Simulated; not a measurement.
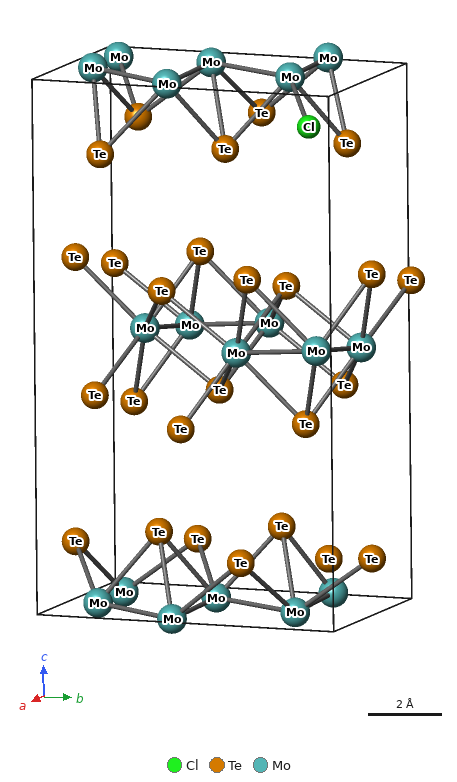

Fig. 1: The structure as given in the input (ball-and-stick view of the cell of the calculation, seen slightly off an axis). An atom can appear more than once, as a periodic image.

# Single-point calculation, with input and output: Mo$_{12}$Te$_{23}$Cl (part 1 of 2)

System: Mo$_{12}$Te$_{23}$Cl (defect cell, 36 atoms in the cell).
Method: DFT PBE, scalar-relativistic, plane waves, PAW, spin-polarised.

The structure derives from a Materials Project entry.

## Log
```
Warning: checkpoint.read: spin seed differs: saved e83084d13946…, current 3be25e9ed831…; the loaded state replaces the seed-built initial guess (but the starting_ns of a DFT+U solve that opens without the state's occupation matrices), so the run may converge into the producing seed's basin, or, where the symmetry group that follows from this deck's starting moments and starting_ns does not hold the saved magnetisation, lose that magnetisation at its first build. Where atoms have moved since the state was saved, this difference can also decide whether moments are moved with them. A self-consistent run of this deck without the state starts from its starting moments and, under a DFT+U term, its starting_ns
scf.n_extra_bands = 14 over 272 filled bands (N_el = 543.0): the run solves 286 bands
Engine: dft, aarch64-unknown-linux-gnu
Pseudopotentials: kind: paw
Pseudopotential: Cl, paw, valence charge 7, recommended cutoff 420 eV (normal), Cl.paw
Pseudopotential: Te, paw, valence charge 16, recommended cutoff 420 eV (normal), Te.paw
Pseudopotential: Mo, paw, valence charge 14, recommended cutoff 420 eV (normal), Mo.paw
Functional definition: PBE
  parameter kappa = 0.804
  parameter beta = 0.06672455060314922
  exchange = pbe_x(kappa = kappa, mu = beta*pi^2/3)
  correlation = pbe_c(beta = beta)
Crystal: 36 atoms, lattice volume = 988.345 Å³
Basis set: ecut = 420 eV, 19287 PW (Γ), exchange–correlation on 100×128×200 points (8 copies of the dense FFT grid, shifted against one another)
Bands: 286, of which v1, the nominal top of the filled ones, is band 272 counted from 1 (271 counted from 0)
Symmetry: 1 space group operations
Space group: P1 (ITA 1), of the structure as read, at distance tolerance 1.0e-4 Å
k-points: 2
Non-local potential: Cl, projectors of the file, l = 0: 2, l = 1: 2, l = 2: 2
Non-local potential: Te, projectors of the file, l = 0: 2, l = 1: 2, l = 2: 2, l = 3: 2
Non-local potential: Mo, projectors of the file, l = 0: 3, l = 1: 2, l = 2: 2, l = 3: 1
PAW form: soft (Blöchl's): semilocal exchange-correlation on the pseudo side does not see the compensation charge
PAW one-centre angular grid: Cl, 110 points (default); XC on 64 Gauss nodes
PAW one-centre angular grid: Te, 590 points (default); XC on 64 Gauss nodes
PAW one-centre angular grid: Mo, 590 points (default); XC on 64 Gauss nodes
Initial density: read from a saved state, or passed on in memory by an earlier SCF of this step, an earlier step, the calling program or the single point that the run made first
Stability of the state it starts from, as read at its close in the collinear treatment: not read negative (Ritz values of 1 − χ₀K, real part plus size of imaginary part, from 1.0 to 1.1, by its mixing steps under no symmetry); its run was given moments
Initial wavefunctions: pseudopotential atomic-orbital guess
Functional: x = pbe(κ = 0.804, μ = 0.2195149727645171), c = pbe(β = 0.06672455060314922)
iter 1 solved again at ethr=6.04e-8 eV; its pass at ethr=3.10e-3 eV (dr2=3.28e-4 eV) is discarded
SCF iter   1: F=—  HF=-221101.139264 eV  |F-HF|=—  |Δ(HF+E_count)|=         —  Δρ=7.68e-7 (↑7.63e-7 ↓7.68e-7)  dr2=6.27e-8  dr2_m=1.15e-12  M=0.000 μB ∫|m|=0.000 μB  β_m=0.30  ethr=6.04e-8  ⟨swp⟩=4.0  Hψ=7934  notcnv=0
eigensolver tolerance schedule: the retry pair's looser diagonalisation over-reported the residual by 5225.34 of it (diagonalisation noise at 0.11 of the residual, at the tolerance the schedule requests for it); recorded, not acted on — ethr = c·dr2/N_el stays at c = 1.0e-1
preconditioner: auto → Resta (q_TF=auto, 2.469 Å⁻¹)  ε∞=10.7  [insulator: Δε(μ)=0.258 eV  Ē_g=5.578 eV  σ=0.050 eV  W_gap=1.00  n_scr=252 (ndim 8)  ℏωp=17.4 eV  f_vac=0.085  D(μ)=0.03/eV (n_scr^D=0)  ε∞_Penn≈10.7]
spin=Collinear: Resta preconditioning applied to the charge; magnetization (m = ρ↑ − ρ↓) channel mixes plain (no charge-response kernel on spin).
SCF iter   2: F=—  HF=-221101.138586 eV  |F-HF|=—  |Δ(HF+E_count)|=   6.77e-4  Δρ=3.80e-7 (↑3.76e-7 ↓3.80e-7)  dr2=1.09e-8  dr2_m=7.16e-13  M=0.000 μB ∫|m|=0.000 μB  β_m=0.30  ethr=1.16e-11  ⟨swp⟩=7.0  Hψ=4756  notcnv=0
SCF iter   3: F=-221101.138586 eV  HF=-221101.138586 eV  |F-HF|=5.53e-9  |Δ(HF+E_count)|=   2.07e-9  Δρ=2.75e-7 (↑2.75e-7 ↓2.75e-7)  dr2=6.09e-9  dr2_m=5.03e-13  M=0.000 μB ∫|m|=0.000 μB  ethr=2.01e-12  ⟨swp⟩=1.0  Hψ=2446  notcnv=0
SCF 1 converged in 3 iterations: F = -221101.138586 eV  dr2 = 6.09e-9
  greatest PAW one-centre occupation: 0.998 electrons in one spin orbital (limit 2), on the Mo atom at site 25 (counted from 0), in its partial waves of l = 0
NSCF: frozen V_eff on 2 k-points
SCF converged after 3 iterations
Magnetization: 0.0000 μB (271.5000 up, 271.5000 down)
Absolute magnetization: 0.0000 μB (∫|ρ↑−ρ↓|, with the PAW one-centre terms)
Spin contamination: 0.0000 ħ² per cell (⟨S²⟩ above its minimum at these occupations)
Per-site moments (μB) at R_I (Å): [(-6.010564069986854e-8, 1.1205396810906318), (-9.314732458626993e-8, 1.1366852538092291), (-9.392255134994585e-8, 1.1286678475447747), (-1.222482823732081e-7, 1.1680217344221588), (-1.1145919829628478e-7, 1.1715703764051666), (-1.0732886936958998e-7, 1.169950463587298), (-8.982584355446415e-8, 1.1165259594470829), (-7.984587181340527e-8, 1.1077125031560378), (-7.934335824547506e-8, 1.1148960367048), (-7.814125727043526e-8, 1.101647965750115), (-7.539891354830789e-8, 1.0945870193786642), (-5.1561540621937595e-8, 1.0972317554651032), (2.9583879502266726e-9, 1.11589108060109), (-5.1951955653939844e-11, 1.1149746178130893), (-1.905873225237405e-9, 1.1169696104314846), (-8.492577847266831e-10, 1.116447652134483), (-7.459446787127037e-10, 1.1159944628625533), (-1.2418354111642393e-9, 1.11636315874685), (2.0312578832007083e-9, 1.1693678467684379), (1.3017386453317424e-9, 1.169437308493948), (-3.0040673553987683e-9, 1.171305057414636), (-2.4699844782968888e-9, 1.1706789236593156), (-1.5827053022681844e-9, 1.1691919835022058), (-2.002098786910989e-9, 1.1683443392261914), (3.042591401753368e-7, 1.1089877431150326), (1.8309374327771196e-7, 1.1077125031560378), (6.318224554482117e-7, 1.101647965750115), (1.516753386414158e-7, 1.0945870193786642), (2.8396988917994277e-7, 1.1211921341127087), (-6.606285654156705e-8, 1.0972317554651032), (-3.3183227770133583e-9, 1.116447652134483), (-4.279296755669299e-8, 1.1159944628625533), (3.932739149963918e-9, 1.11636315874685), (5.0013184764671394e-9, 1.1169696104314846), (9.885066990958595e-9, 1.11589108060109), (-1.6689264528196362e-8, 1.1149746178130893)]
Free energy (F): -221101.138586 eV
Harris-Foulkes:  -221101.138586 eV  (|F-HF|=5.53e-9)
Internal energy: -221101.138551 eV  (E = F + TS)
E sigma→0 (E₀):  -221101.138568 eV
Entropy (-TS):   -0.000036 eV (-0.001 meV/atom)
Fermi energy:    10.983682 eV
--- Per-component energies (eV) ---
  E_band       = -7587.672167
  E_kinetic    = 9604.138127
  E_local      = -52851.787221  (includes V_loc(G=0)·N_el)
  E_nonlocal   = -5383.944440
  E_hartree    = 28389.816216
  E_xc         = -5164.961215
  E_vxc        = -5262.088308  (∫ρ·V_xc dr)
  E_paw        = -146315.971841  (= ΣΔE_a)
  E_vpaw       = -10473.615610  (= ΣTr[D̂ρ^β])
  E_aug_tail   = -0.003627  (compensation charges beyond the density's cutoff)
  E_ewald      = -49378.424549
  E_smearing   = -0.000036  (= −TS)
  E_closure    = 0.000000  (closes the sum)
  Σ components = -221101.138586   (vs F -221101.138586, Δ=0.00e0)
--- Forces (eV/Å), atoms counted from 1 ---
  atom   1  Cl    -0.00271254    -0.00648937     0.00123240
  atom   2  Te     0.00924197    -0.01074729     0.00491965
  atom   3  Te    -0.00661328     0.00067009     0.00802106
  atom   4  Te    -0.00938338     0.00598956    -0.00303383
  atom   5  Te    -0.01370262     0.00758356    -0.00535816
  atom   6  Te     0.00327212     0.00602563     0.01200100
  atom   7  Te    -0.01568605     0.00245893     0.00442677
  atom   8  Te    -0.00321864    -0.01102100    -0.00417394
  atom   9  Te     0.00219162     0.00189312     0.00462079
  atom  10  Te    -0.00608655     0.00172259    -0.00291357
  atom  11  Te     0.00204841    -0.00446216    -0.00233012
  atom  12  Te    -0.00586846     0.00456460    -0.00599081
  atom  13  Te    -0.00401283     0.00065942     0.00028395
  atom  14  Te    -0.00477540     0.00005878    -0.00034940
  atom  15  Te    -0.00285592     0.00110529     0.00091423
  atom  16  Te     0.00395208     0.00019669    -0.00046812
  atom  17  Te     0.00447508    -0.00058854     0.00091148
  atom  18  Te     0.00278688    -0.00034841     0.00019507
  atom  19  Te    -0.00358226    -0.00049798    -0.00061585
  atom  20  Te    -0.00447349    -0.00140339    -0.00021342
  atom  21  Te    -0.00327056    -0.00068112     0.00100627
  atom  22  Te     0.00355037     0.00172161    -0.00072155
  atom  23  Te     0.00337539     0.00014260    -0.00217602
  atom  24  Te     0.00344397     0.00090106    -0.00024487
  atom  25  Mo    -0.00162556     0.00406063    -0.00355595
  atom  26  Mo     0.00009860    -0.00858618    -0.01967023
  atom  27  Mo     0.04292124    -0.02492519    -0.01045312
  atom  28  Mo     0.01853253    -0.00557069     0.00900743
  atom  29  Mo     0.00142472     0.01751785     0.00476478
  atom  30  Mo    -0.00936920     0.01906355     0.00972061
  atom  31  Mo    -0.00454093     0.00027116     0.00284145
  atom  32  Mo    -0.00577780     0.00106400     0.00404784
  atom  33  Mo    -0.00538238    -0.00200687     0.00365893
  atom  34  Mo     0.00298256     0.00096258    -0.00412004
  atom  35  Mo     0.00389678     0.00004048    -0.00379621
  atom  36  Mo     0.00474331    -0.00134272    -0.00241555
  max |Σ_I F_I| component: 2.70e-5 eV/Å
--- Band table (eV) ---
  k-point 0 ↑: bands = ["-50.4077", "-50.2812", "-50.2619", "-50.2609", "-50.2299", "-50.2294", "-50.2223", "-50.2178", "-50.2170", "-50.1963", ... 76 levels left out ..., "-25.9333", "-25.9315", "-25.9251", "-25.9223", "-25.9192", "-25.9165", "-25.9128", "-25.9098", "-25.8993", "-25.8827", "-25.8812", "-25.8773", "-25.8738", "-25.8724", "-25.8708", "-25.8700", "-25.8685", "-25.8685", "-25.8671", "-25.8659", "-25.8625", "-25.8619", "-25.8587", "-25.8561", "-25.8559", "-25.8539", "-25.8535", "-25.8528", "-25.8484",
      "-25.8452", "-25.8295", "-25.8252", "-25.8229", "-25.8178", "-25.8044", "-25.8012", "-25.7939", "-25.7674", "-25.7543", "-25.7473", "-25.7361", "-24.6523", "-24.5666", "-24.5398", "-24.5394", "-24.5343", "-24.5329", "-24.5130", "-24.5004", "-24.4709", "-24.4489", "-24.4377", "-24.3988", "-24.3880", "-24.3835", "-24.3438", "-24.3426", "-24.3098", "-24.3086", "-24.3085", "-24.2993", "-24.2750", "-24.2669", "-24.2454", "-24.2249", "-24.2121", "-24.1904", "-24.1848", "-24.1829",
      "-24.1687", "-24.1543", "-24.1186", "-24.1041", "-24.1028", "-24.0808", "-24.0613", "-24.0253", "-5.1348", "-1.9710", "-1.7166", "-1.0863", "-0.8625", "-0.6525", "-0.6276", "-0.5301", "-0.4150", "-0.2806", "-0.2596", "-0.2479", "-0.1933", "-0.1470", "-0.1410", "-0.1124", "-0.0959", "-0.0482", "-0.0041", "0.0926", "0.2942", "0.3454", "0.3665", "0.4004", "5.1485", "5.3078", "5.4718", "5.5517", "5.6768", "5.7684", "5.7781", "5.8269",
      "5.9973", "6.0618", "6.2072", "6.2364", "6.2506", "6.3239", "6.3762", "6.4167", "6.4639", "6.4708", "6.6635", "6.6943", "6.7829", "6.8324", "6.8499", "6.8892", "6.8996", "6.9461", "7.0780", "7.1376", "7.3095", "7.3632", "7.5203", "7.5593", "7.5997", "7.6717", "7.7485", "7.7651", "7.8491", "7.9157", "7.9469", "7.9676", "8.0280", "8.1599", "8.2706", "8.3576", "8.4283", "8.4519", "8.5138", "8.5305",
      "8.5826", "8.6022", "8.6495", "8.8251", "8.9352", "8.9880", "9.0503", "9.0638", "9.0818", "9.1053", "9.1209", "9.1543", "9.1671", "9.2112", "9.2213", "9.3438", "9.3731", "9.4744", "9.4795", "9.5125", "9.5598", "9.6116", "9.6148", "9.6972", "9.7189", "9.7951", "9.8260", "9.8928", "9.9435", "10.1185", "10.1296", "10.2502", "10.4036", "10.4212", "10.5678", "10.8545", "11.2826", "11.3471", "11.3931", "11.4358",
      "11.5335", "11.6060", "11.7248", "11.8243", "11.8331", "11.9302", "12.0258", "12.0513", "12.1034", "12.1608", "12.1899"]
```

The run behind this (36 atoms in its input, 3 SCF iterations) took 5.2 min of wall time on 8 threads of Arm Neoverse N1, with a peak memory of 7.2 GiB. Launch command: `dft run input.yaml --threads 8 --pin off --max-ram 16384MiB --backend cpu --events-out ev --progress --plain --runs-dir out`. The host was shared, and the program was a development build.
